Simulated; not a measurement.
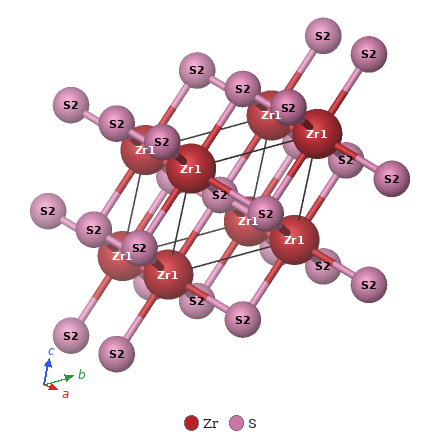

Four computed energy maps of cells of ZrS. The picture above is the structure of the first map.

Map 1

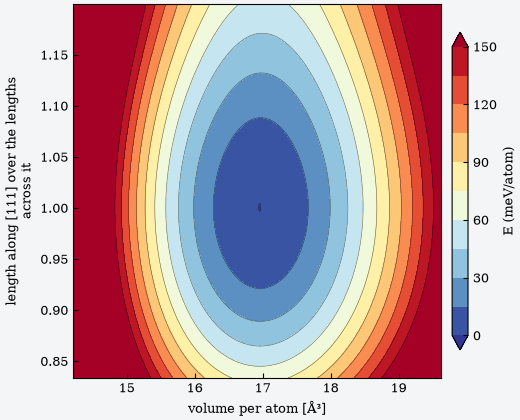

ZrS (Fm-3m, No. 225; 2 atoms in the cell). 
- The energy is mapped over volume and the cell's shape.
- First axis: volume per atom. Second axis: length along [111] over the lengths across it, relative to the cubic cell.
- Nothing is relaxed (symmetry fixes all fractional coordinates).
- The grid has 5 × 5 points.
- Points are written as (first, second).
- Energies: meV/atom, counted from the lowest grid point.
- This map comes from DFT LDA, scalar-relativistic, plane waves, PAW. Settings: cutoff 420 eV, k-mesh 16×16×16, gaussian smearing 0.15 eV, no spin polarisation.

In the figure: filled contours, one colour for all values above the top of the scale. Between grid points the surface is interpolated.

Map 2

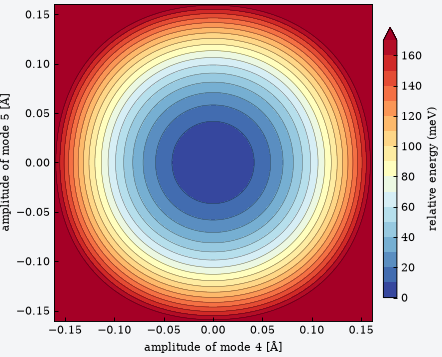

ZrS (Fm-3m, No. 225; 2 atoms in the cell). 
- The energy is mapped over two normal modes frozen in (zone-centre modes of the 2-atom cell of this scan).
- The first coordinate is: amplitude of mode 4 (269 cm⁻¹), largest displacement; the second: amplitude of mode 5 (269 cm⁻¹), largest displacement.
- Nothing is relaxed (the cell and all other modes fixed).
- The scan uses a 7 × 7 grid; 10 points were computed and 39 follow by symmetry.
- Points are written as (first, second).
- All energies are given in meV per cell relative to the lowest grid point.
- Method: DFT LDA, scalar-relativistic, plane waves, PAW. Settings: cutoff 420 eV, k-mesh 16×16×16, gaussian smearing 0.15 eV, no spin polarisation.

The picture shows filled contours, one colour for all values above the top of the scale. Between grid points the surface is interpolated.

Map 3

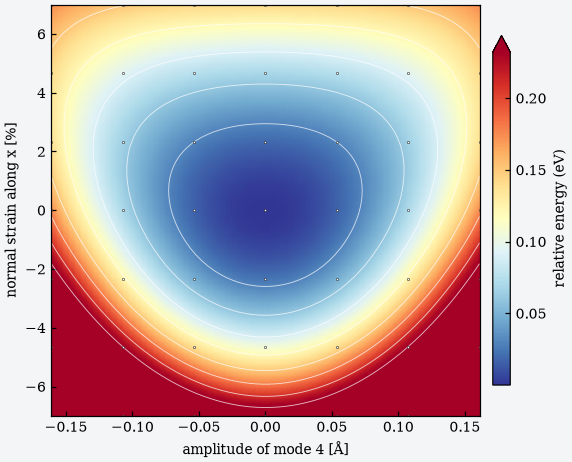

ZrS (Fm-3m, No. 225; 2 atoms in the cell). The energy is mapped over a normal mode and a strain (zone-centre modes of the 2-atom cell of this scan) (x, y and z along the cube axes). First axis: amplitude of mode 4 (269 cm⁻¹), largest displacement in the unstrained cell. Second axis: normal strain along x. Nothing is relaxed (the pattern is fixed in fractional coordinates). The grid has 7 × 7 points; 28 points were computed and 21 follow by symmetry. Points are written as (first, second). All energies are given in eV per cell relative to the lowest grid point. Theory: DFT LDA, scalar-relativistic, plane waves, PAW. Settings: cutoff 420 eV, k-mesh 16×16×16, gaussian smearing 0.15 eV, no spin polarisation.

In the figure: a smooth colour map with a few white contour lines, dots at the grid points, one colour for all values above the top of the scale. Between grid points the surface is interpolated.

Map 4

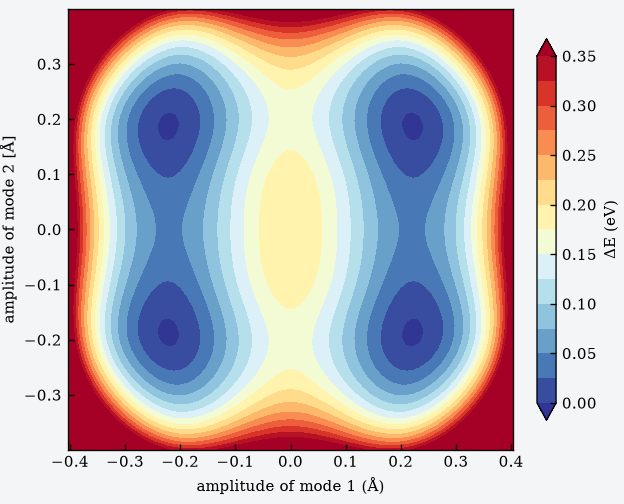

ZrS (Fm-3m, No. 225; 4 atoms in the cell). The energy is mapped over two normal modes frozen in (zone-centre modes of the 4-atom cell of this scan, which folds in the wave vector (0, 1/2, 1/2) of the primitive cell). The first coordinate is: amplitude of mode 1 (153i cm⁻¹), largest displacement; the second: amplitude of mode 2 (45i cm⁻¹), largest displacement. Nothing is relaxed (the cell and all other modes fixed). The scan uses a 9 × 9 grid; 25 points were computed and 56 follow by symmetry. Points are written as (first, second). Energies: eV per cell, counted from the lowest grid point. Level of theory: DFT LDA, scalar-relativistic, plane waves, PAW. Settings: cutoff 420 eV, k-mesh 12×12×10 in the order of the run's cell vectors, gaussian smearing 0.15 eV, no spin polarisation.

The picture shows filled contours, one colour for all values above the top of the scale. Between grid points the surface is interpolated.

Q: Summarise the maps one by one.

A: Map 1: The lowest grid point is at (16.92 Å³, 1.000). No other kind of well shows on this grid. The highest grid point, (14.21 Å³, 0.834), lies 352 meV/atom above the lowest. Round the minimum the two coordinates are nearly uncoupled.
Map 2: The lowest grid point is at (0.000 Å, 0.000 Å). No other kind of well shows on this grid. The highest grid point, (−0.161 Å, −0.161 Å), lies 349 meV above the lowest.
Map 3: The lowest grid point is at (0.000 Å, 0.00 %). No other kind of well shows on this grid. The highest grid point, (−0.161 Å, −7.00 %), lies 0.671 eV above the lowest.
Map 4: The lowest grid point is at (−0.202 Å, −0.2 Å); the map holds 4 wells of about this depth. The reference structure, at (0.000 Å, 0.0 Å), is a maximum of this map. No other kind of well shows on this grid. Relaxing all atoms from the lowest point lowers the energy by a further 0.007 eV. The highest grid point, (−0.404 Å, −0.4 Å), lies 1.252 eV above the lowest. On the interpolated surface the easiest way out of the lowest well to a well of about the same depth near (−0.202 Å, 0.2 Å) passes a barrier of about 0.049 eV, counted from the interpolated bottom of the well. The reference (Fm-3m) is not the lowest structure on this map: a distortion lowers the energy (space group C2/m at the lowest grid point).

Q: Maps 1, 2, 3, 4 start from a relaxed reference structure. Do they show a way to lower its energy?

A: Yes. In map 4 the point (−0.202 Å, −0.2 Å) lies 0.200 eV below the reference. Elsewhere the reference is the lowest point.

PAW datasets: the set soft_1.

Run times: 4 timed runs behind this (inputs of 2 to 4 atoms) needed 8.2 to 14 min of wall time each, on 1 to 2 threads of Arm Neoverse N1 or Intel Xeon Platinum 8259CL (Skylake/Cascade Lake). Launch command of the longest: `dft run input.yaml --threads 1 --pin off --max-ram 2048MiB --backend cpu --events-out ev --progress --plain --runs-dir out`. The hosts were shared, and the program was a development build.
